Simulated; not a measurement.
# Run report: Ti, geometry relaxation (part 1 of 2)

The run: geometry relaxation of Ti (I4/mmm, 2 atoms in the cell). Method and program: DFT r2SCAN, scalar-relativistic, plane waves, PAW, no spin polarisation.

The structure derives from an entry of the Crystallography Open Database. It belongs to a series of runs on one base structure; here: biaxial strain in the a-b plane, c and atoms relaxed: +3.0 %. Figures and captions count atoms from 1; the log counts them from 0 in places.

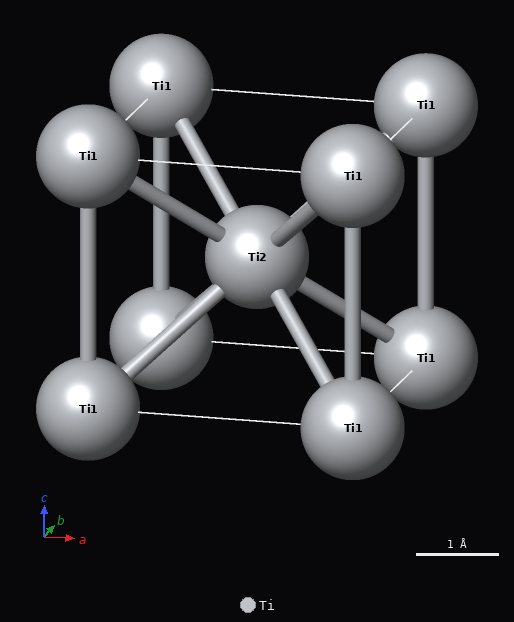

The input geometry (ball-and-stick view of the cell of the calculation, seen slightly off an axis; atoms are numbered from 1 in the order of the input). An atom can appear more than once, as a periodic image.

### Input
```yaml
crystal:
  lattice:
    - [3.3493434368, 0.0, 0.0]
    - [0.0, 3.3493434368, 0.0]
    - [0.0, 0.0, 3.193257529]
  atoms:
    - { symbol: Ti, position: [0.0, 0.0, 0.0] }
    - { symbol: Ti, position: [0.5, 0.5, 0.5] }
basis:
  ecutwfc: 500
kpoints:
  mp_grid: { grid: [16, 16, 16] }
hamiltonian:
  xc: r2scan
scf:
  occupations: { method: gaussian, width: 0.1 }
output:
  forces: true
  stress: true
  eigenvalues: true
relax:
  adjacent_minimum: "off"
  f_tol: 0.008
  max_steps: 40
  cell: { stress_tol: 0.015, fix: [a, b, gamma] }
```

Launched with:
```bash
dft run input.yaml --threads 1 --pin off --max-ram 2560MiB --backend cpu --events-out ev --progress --plain --runs-dir out
```

### Log
```
Engine: dft, x86_64-unknown-linux-gnu
Pseudopotentials: kind: paw
Pseudopotential: Ti, paw, valence charge 12, recommended cutoff 500 eV (meta_gga), Ti.paw
Functional definition: r2SCAN
  parameter k0 = 0.174
  parameter k1 = 0.065
  parameter a1 = 4.9479
  exchange = r2scan_x(k0 = k0, k1 = k1, a1 = a1)
  correlation = r2scan_c
Crystal: 2 atoms, lattice volume = 35.822 Å³
Basis set: ecut = 500 eV, 907 PW (Γ), exchange–correlation on 100×100×96 points (64 copies of the dense FFT grid, shifted against one another)
Bands: 16, of which v1, the nominal top of the filled ones, is band 12 counted from 1 (11 counted from 0)
Symmetry: 32 space group operations
Space group: I4/mmm (ITA 139), of the structure as read, at distance tolerance 3.3e-5 Å
k-points: 405 of 4096
Non-local potential: Ti, projectors of the file, l = 0: 3, l = 1: 2, l = 2: 3, l = 3: 1
PAW form: soft (Blöchl's): semilocal exchange-correlation on the pseudo side does not see the compensation charge
PAW frozen core: Ti, regenerated for the run's functional (the file was generated under x = pbe(κ = 0.804, μ = 0.2195149727645171), c = pbe(β = 0.06672455060314922))
PAW one-centre angular grid: Ti, 590 points (default); XC on 160 Gauss nodes
Initial density: superposition of atomic densities (neutral atoms: chi_scale 0, normalization atom), corrected by the library's trained network
Initial wavefunctions: pseudopotential atomic-orbital guess
Functional: x = r2scan, c = r2scan; τ floored in thin density (d = 2e-4 eV/Å³)
SCF iter   1: F=—  HF=-5008.432022 eV  |F-HF|=—  |Δ(HF+E_count)|=         —  Δρ=1.51e-2  dr2=7.26e-2  dr2_τ=1.21e-2  ethr=1.77e-3  ⟨swp⟩=3.5  Hψ=27827  notcnv=0
preconditioner: auto → none  [metal: Δε(μ)=0.001 eV  Ē_g=3.096 eV  σ=0.100 eV  W_gap=0.01  n_scr=6 (ndim 8)  ℏωp=17.5 eV  f_vac=0.000  D(μ)=4.67/eV (n_scr^D=80)  sad-step TF]
SCF iter   2: F=—  HF=-5008.465099 eV  |F-HF|=—  |Δ(HF+E_count)|=   3.31e-2  Δρ=4.74e-3  dr2=7.06e-3  dr2_τ=6.97e-4  ethr=3.03e-4  ⟨swp⟩=2.3  Hψ=14581  notcnv=0  defer=76
SCF iter   3: F=—  HF=-5008.465528 eV  |F-HF|=—  |Δ(HF+E_count)|=   4.30e-4  Δρ=1.42e-3  dr2=2.96e-4  dr2_τ=9.28e-5  ethr=2.94e-5  ⟨swp⟩=2.9  Hψ=11494  notcnv=0  defer=76
SCF iter   4: F=—  HF=-5008.465996 eV  |F-HF|=—  |Δ(HF+E_count)|=   4.68e-4  Δρ=4.53e-4  dr2=3.61e-5  dr2_τ=3.28e-6  ethr=1.24e-6  ⟨swp⟩=2.0  Hψ=10458  notcnv=0  defer=76
SCF iter   5: F=—  HF=-5008.466040 eV  |F-HF|=—  |Δ(HF+E_count)|=   4.37e-5  Δρ=4.96e-5  dr2=5.55e-7  dr2_τ=1.76e-8  ethr=1.50e-7  ⟨swp⟩=2.6  Hψ=11342  notcnv=0  defer=76
SCF iter   6: F=-5008.466040 eV  HF=-5008.466040 eV  |F-HF|=7.80e-9  |Δ(HF+E_count)|=   2.52e-7  Δρ=9.19e-6  dr2=2.48e-8  dr2_τ=4.89e-10  ethr=4.17e-10  ⟨swp⟩=5.6  Hψ=26604  notcnv=0
SCF 1 converged in 6 iterations: F = -5008.466040 eV  dr2 = 2.48e-8
  greatest PAW one-centre occupation: 1.000 electrons in one spin orbital (limit 2), on the Ti atom at site 1 (counted from 0), in its partial waves of l = 1
relax step   1: F+E_penalty+E_count = -5008.46604030 eV  Δ(F+E_penalty+E_count) = +0.000e0 eV  max|allowed force component| = 3.205e-30 eV/Å  Δτ_max = 0.0000 Å  P = -4.169 GPa  Ω = 35.822 Å³  fix = [a, b, gamma]  reactions: a -3.436, b -3.436 GPa  (6 SCF iters, dr2 threshold 1.00e-7 eV, accepted)
Crystal: 2 atoms, lattice volume = 34.049 Å³
Basis set: ecut = 500 eV, 883 PW (Γ), exchange–correlation on 100×100×96 points (64 copies of the dense FFT grid, shifted against one another)
Initial density: handed on by an earlier stage of this run
Initial wavefunctions: those handed on with the density
iter 1 solved again at ethr=3.98e-6 eV; its pass at ethr=3.10e-3 eV (dr2=9.55e-4 eV) is discarded
SCF iter   1: F=—  HF=-5008.369522 eV  |F-HF|=—  |Δ(HF+E_count)|=         —  Δρ=2.84e-3  dr2=1.03e-3  dr2_τ=6.48e-2  ethr=3.98e-6  ⟨swp⟩=2.2  Hψ=45327  notcnv=0
preconditioner: auto → none  [metal: Δε(μ)=0.005 eV  Ē_g=3.151 eV  σ=0.100 eV  W_gap=0.03  n_scr=6 (ndim 8)  ℏωp=18.0 eV  f_vac=0.000  D(μ)=4.06/eV (n_scr^D=56)]
SCF iter   2: F=—  HF=-5008.500840 eV  |F-HF|=—  |Δ(HF+E_count)|=   1.31e-1  Δρ=2.17e-3  dr2=5.01e-4  dr2_τ=8.92e-5  ethr=3.98e-6  ⟨swp⟩=2.5  Hψ=13349  notcnv=0
SCF iter   3: F=—  HF=-5008.501477 eV  |F-HF|=—  |Δ(HF+E_count)|=   6.37e-4  Δρ=1.16e-3  dr2=1.36e-4  dr2_τ=6.74e-6  ethr=2.09e-6  ⟨swp⟩=2.6  Hψ=10139  notcnv=0
SCF iter   4: F=—  HF=-5008.501676 eV  |F-HF|=—  |Δ(HF+E_count)|=   1.99e-4  Δρ=1.11e-4  dr2=3.23e-6  dr2_τ=1.88e-7  ethr=5.68e-7  ⟨swp⟩=2.0  Hψ=10595  notcnv=0
SCF iter   5: F=—  HF=-5008.501675 eV  |F-HF|=—  |Δ(HF+E_count)|=   6.47e-7  Δρ=5.51e-5  dr2=1.10e-6  dr2_τ=9.72e-8  ethr=1.35e-8  ⟨swp⟩=2.1  Hψ=11211  notcnv=0
SCF iter   6: F=-5008.501675 eV  HF=-5008.501675 eV  |F-HF|=1.36e-8  |Δ(HF+E_count)|=   1.12e-7  Δρ=1.50e-5  dr2=6.74e-8  dr2_τ=3.08e-9  ethr=8.33e-10  ⟨swp⟩=2.2  Hψ=23853  notcnv=0
the search or the solves at the SCF's close seem to have found levels that the self-consistency loop had missed (the run counts 3). By its estimate they hold under 1e-12 electrons; where the run keeps them, the occupations were computed again with them
SCF 2 converged in 6 iterations: F = -5008.501675 eV  dr2 = 6.74e-8
relax step   2: F+E_penalty+E_count = -5008.50167520 eV  Δ(F+E_penalty+E_count) = -3.563e-2 eV  max|allowed force component| = 4.023e-29 eV/Å  Δτ_max = 0.0000 Å  P = +1.272 GPa  Ω = 34.049 Å³  energy of the carried Pulay correction = +1.007e-3 eV  fix = [a, b, gamma]  reactions: a +1.855, b +1.855 GPa  (6 SCF iters, dr2 threshold 2.00e-7 eV, accepted)
Crystal: 2 atoms, lattice volume = 34.082 Å³
iter 1 solved again at ethr=8.43e-10 eV; its pass at ethr=3.10e-3 eV (dr2=2.02e-7 eV) is discarded
SCF iter   1: F=—  HF=-5008.501617 eV  |F-HF|=—  |Δ(HF+E_count)|=         —  Δρ=5.17e-5  dr2=4.52e-7  dr2_τ=2.51e-5  ethr=8.43e-10  ⟨swp⟩=3.6  Hψ=45600  notcnv=0
preconditioner: auto → none  [metal: Δε(μ)=0.000 eV  Ē_g=3.137 eV  σ=0.100 eV  W_gap=0.00  n_scr=6 (ndim 8)  ℏωp=18.0 eV  f_vac=0.000  D(μ)=4.02/eV (n_scr^D=56)]
SCF iter   2: F=—  HF=-5008.501663 eV  |F-HF|=—  |Δ(HF+E_count)|=   4.66e-5  Δρ=4.41e-5  dr2=3.11e-7  dr2_τ=3.60e-8  ethr=8.43e-10  ⟨swp⟩=2.8  Hψ=12564  notcnv=0
SCF iter   3: F=—  HF=-5008.501663 eV  |F-HF|=—  |Δ(HF+E_count)|=   1.22e-7  Δρ=2.77e-5  dr2=1.06e-7  dr2_τ=5.89e-9  ethr=8.43e-10  ⟨swp⟩=2.7  Hψ=10353  notcnv=0
SCF iter   4: F=-5008.501663 eV  HF=-5008.501663 eV  |F-HF|=1.61e-8  |Δ(HF+E_count)|=   1.33e-7  Δρ=8.69e-6  dr2=2.64e-8  dr2_τ=2.08e-9  ethr=1.19e-10  ⟨swp⟩=2.2  Hψ=24447  notcnv=0
SCF 3 converged in 4 iterations: F = -5008.501663 eV  dr2 = 2.64e-8
relax step   3: F+E_penalty+E_count = -5008.50166345 eV  Δ(F+E_penalty+E_count) = +1.175e-5 eV  max|allowed force component| = 5.423e-30 eV/Å  Δτ_max = 0.0000 Å  P = +1.163 GPa  Ω = 34.082 Å³  energy of the carried Pulay correction = +9.879e-4 eV  fix = [a, b, gamma]  reactions: a +1.760, b +1.760 GPa  (4 SCF iters, dr2 threshold 2.86e-8 eV, accepted)
Crystal: 2 atoms, lattice volume = 34.074 Å³
iter 1 solved again at ethr=8.92e-11 eV; its pass at ethr=3.10e-3 eV (dr2=2.14e-8 eV) is discarded
SCF iter   1: F=—  HF=-5008.501666 eV  |F-HF|=—  |Δ(HF+E_count)|=         —  Δρ=1.34e-5  dr2=3.76e-8  dr2_τ=1.18e-6  ethr=8.92e-11  ⟨swp⟩=3.3  Hψ=43699  notcnv=0
preconditioner: auto → none  [metal: Δε(μ)=0.001 eV  Ē_g=3.138 eV  σ=0.100 eV  W_gap=0.01  n_scr=6 (ndim 8)  ℏωp=18.0 eV  f_vac=0.000  D(μ)=4.02/eV (n_scr^D=56)]
SCF iter   2: F=—  HF=-5008.501669 eV  |F-HF|=—  |Δ(HF+E_count)|=   2.35e-6  Δρ=1.07e-5  dr2=2.14e-8  dr2_τ=2.21e-9  ethr=8.92e-11  ⟨swp⟩=2.2  Hψ=11706  notcnv=0
SCF iter   3: F=—  HF=-5008.501669 eV  |F-HF|=—  |Δ(HF+E_count)|=   2.54e-9  Δρ=6.68e-6  dr2=7.07e-9  dr2_τ=2.78e-10  ethr=8.92e-11  ⟨swp⟩=2.3  Hψ=7813  notcnv=0
SCF iter   4: F=—  HF=-5008.501669 eV  |F-HF|=—  |Δ(HF+E_count)|=   5.04e-9  Δρ=3.96e-6  dr2=4.26e-9  dr2_τ=2.91e-10  ethr=2.94e-11  ⟨swp⟩=2.0  Hψ=11402  notcnv=0
SCF iter   5: F=-5008.501669 eV  HF=-5008.501669 eV  |F-HF|=3.09e-11  |Δ(HF+E_count)|=  7.30e-10  Δρ=1.34e-6  dr2=4.92e-10  dr2_τ=1.02e-11  ethr=1.06e-11  ⟨swp⟩=1.7  Hψ=20360  notcnv=0
SCF 4 converged in 5 iterations: F = -5008.501669 eV  dr2 = 4.92e-10
relax step   4: F+E_penalty+E_count = -5008.50166861 eV  Δ(F+E_penalty+E_count) = -5.156e-6 eV  max|allowed force component| = 4.536e-30 eV/Å  Δτ_max = 0.0000 Å  P = +1.187 GPa  Ω = 34.074 Å³  energy of the carried Pulay correction = +9.922e-4 eV  fix = [a, b, gamma]  reactions: a +1.781, b +1.781 GPa  (5 SCF iters, dr2 threshold 2.55e-9 eV, accepted)
Initial wavefunctions: pseudopotential atomic-orbital guess (no wavefunctions were taken with the density)
iter 1 solved again at ethr=3.29e-9 eV; its pass at ethr=3.10e-3 eV (dr2=7.89e-7 eV) is discarded
SCF iter   1: F=—  HF=-5008.500855 eV  |F-HF|=—  |Δ(HF+E_count)|=         —  Δρ=1.38e-4  dr2=6.51e-7  dr2_τ=8.94e-6  ethr=3.29e-9  ⟨swp⟩=2.4  Hψ=43700  notcnv=0
preconditioner: auto → none  [metal: Δε(μ)=0.002 eV  Ē_g=3.138 eV  σ=0.100 eV  W_gap=0.01  n_scr=6 (ndim 8)  ℏωp=18.0 eV  f_vac=0.000  D(μ)=4.02/eV (n_scr^D=56)]
SCF iter   2: F=—  HF=-5008.500858 eV  |F-HF|=—  |Δ(HF+E_count)|=   2.37e-6  Δρ=6.89e-5  dr2=2.22e-7  dr2_τ=3.14e-7  ethr=2.71e-9  ⟨swp⟩=2.0  Hψ=10215  notcnv=0
SCF iter   3: F=—  HF=-5008.500858 eV  |F-HF|=—  |Δ(HF+E_count)|=   4.80e-7  Δρ=2.20e-5  dr2=1.52e-7  dr2_τ=7.82e-9  ethr=9.26e-10  ⟨swp⟩=2.0  Hψ=10431  notcnv=0
SCF iter   4: F=—  HF=-5008.500858 eV  |F-HF|=—  |Δ(HF+E_count)|=   4.23e-8  Δρ=3.35e-6  dr2=3.03e-9  dr2_τ=3.85e-10  ethr=6.35e-10  ⟨swp⟩=3.0  Hψ=11885  notcnv=0
SCF iter   5: F=—  HF=-5008.500858 eV  |F-HF|=—  |Δ(HF+E_count)|=   1.49e-9  Δρ=1.60e-6  dr2=5.15e-10  dr2_τ=1.03e-10  ethr=1.26e-11  ⟨swp⟩=2.6  Hψ=10216  notcnv=0
SCF iter   6: F=—  HF=-5008.500858 eV  |F-HF|=—  |Δ(HF+E_count)|=  3.87e-10  Δρ=2.28e-7  dr2=1.90e-11  dr2_τ=6.58e-13  ethr=2.15e-12  ⟨swp⟩=2.0  Hψ=11317  notcnv=0
SCF iter   7: F=-5008.500858 eV  HF=-5008.500858 eV  |F-HF|=1.82e-12  |Δ(HF+E_count)|=  3.64e-12  Δρ=3.79e-8  dr2=5.09e-13  dr2_τ=1.29e-14  ethr=1.00e-12  ⟨swp⟩=3.1  Hψ=24547  notcnv=0
SCF 5 converged in 7 iterations: F = -5008.500858 eV  dr2 = 5.09e-13
relax step   5: F+E_penalty+E_count = -5008.50085820 eV  Δ(F+E_penalty+E_count) = +8.104e-4 eV  max|allowed force component| = 7.642e-31 eV/Å  Δτ_max = 0.0000 Å  P = +1.161 GPa  Ω = 34.074 Å³  fix = [a, b, gamma]  reactions: a +1.760, b +1.760 GPa  stress off target by 3.46e-2 GPa on what of the cell is left free  SCF on the basis re-selected at this cell (its energy is not comparable with the rows above)  (7 SCF iters)
basis re-selected at this cell: Δ(F+E_penalty+E_count) = +8.104e-4 eV, ΔP = -0.026 GPa vs the last step (what re-selecting the basis moved, of the pressure what is left beyond the Pulay correction that the steps carried, after the strain that the cell walked since its last selection, with what the two solves' SCF thresholds leave and, on support functions, any second-order correction that the steps lacked; it is no measure of the basis error at this ecutwfc). This SCF's stress stands 3.46e-2 GPa from its target on what of the cell is left free (relax.cell.stress_tol is 1.50e-2 GPa) and its largest allowed force component is 7.64e-31 eV/Å (relax.f_tol is 8.00e-3 eV/Å): not within both, so this SCF does not close the relaxation
Crystal: 2 atoms, lattice volume = 34.066 Å³
iter 1 solved again at ethr=8.21e-11 eV; its pass at ethr=3.10e-3 eV (dr2=1.97e-8 eV) is discarded
```

The r2SCAN cell relaxation behind this (2 atoms in its input) took 5.6 min on one thread of Intel Xeon at 2.5 GHz (Skylake/Cascade Lake), with a peak memory of 0.7 GiB. The host was shared with other jobs. The program was a development build.
